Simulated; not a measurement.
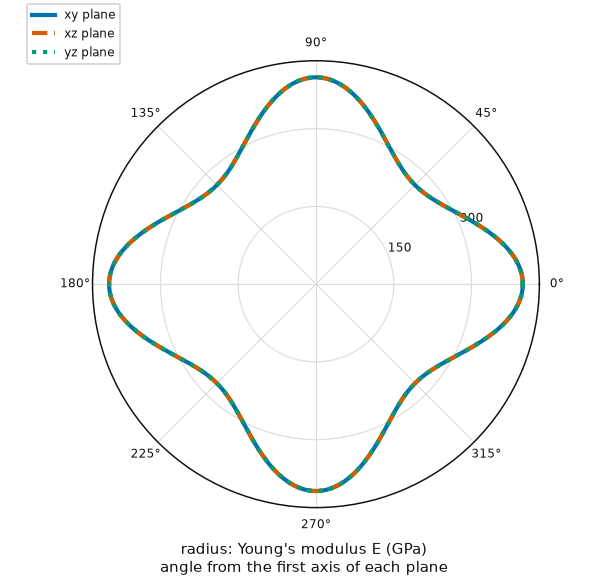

Plotted: Young's modulus as a function of direction in the xy, xz and yz planes for TiRu, space group Pm-3m (No. 221).

Starting cell:
```
CELL_PARAMETERS angstrom
3.06632 0.00000 0.00000
0.00000 3.06632 0.00000
0.00000 0.00000 3.06632
ATOMIC_POSITIONS crystal
Ti 0.50000 0.50000 0.50000
Ru 0.00000 0.00000 0.00000
```

How it was computed, with an electronic-structure code: elastic stress-strain coefficients at zero temperature from small strains of the given cell, Voigt order xx yy zz yz xz xy, Cartesian axes of the cell vectors; plane waves with PAW datasets, Γ-centred k mesh. Level: r2SCAN, no spin polarisation.

- wave cutoff: 500 eV
- k mesh: 14×14×14
- occupations: Fermi–Dirac
- smearing width: 0.15 eV
- ions: relaxed
- strain amplitude: 0.005

This calculation gives: bulk modulus 228.9 GPa, shear modulus 116.7 GPa, least Young's modulus over all directions 244.1 GPa and largest 399.1 GPa.

Now the level changes from r2SCAN to PBE, and the cell is that level's own (14.63 against 14.42 Å³/atom). The second calculation uses wave cutoff 420.0 eV. What happens?

The bulk modulus falls from 228.9 to 213.3 GPa (−6.8 %), the shear modulus falls from 116.7 to 105.7 GPa (−9.4 %), the least Young's modulus over all directions falls from 244.1 to 226.3 GPa (−7.3 %) and the largest falls from 399.1 to 354.3 GPa (−11 %).

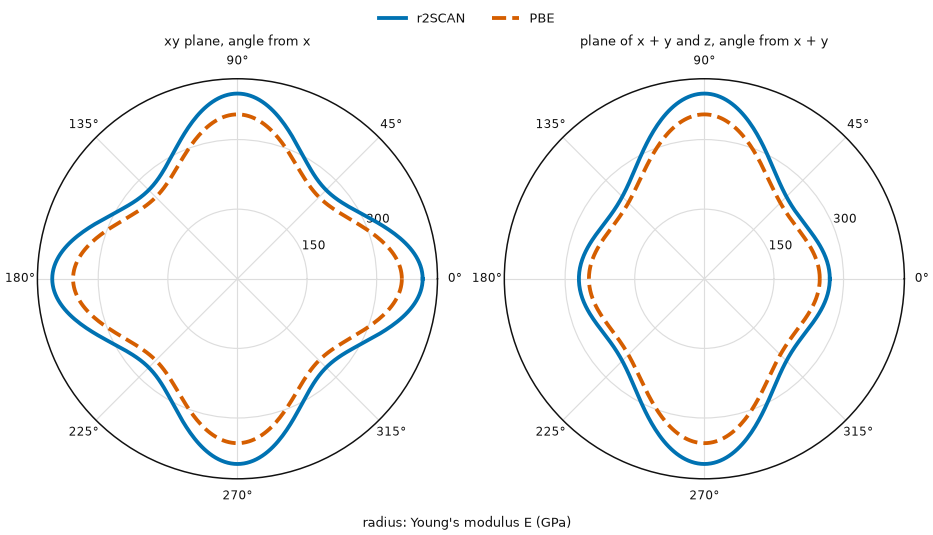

The two results together.

For both, limits of the calculation: metal sensitive to the k mesh.

Wall-clock times with 2 atoms in the input: PBE elastic-constant run, 2.2 min; r2SCAN elastic-constant run, 5.6 min. They ran on one thread (processor not recorded). Each time covers all that its run computed. The program was a development build.
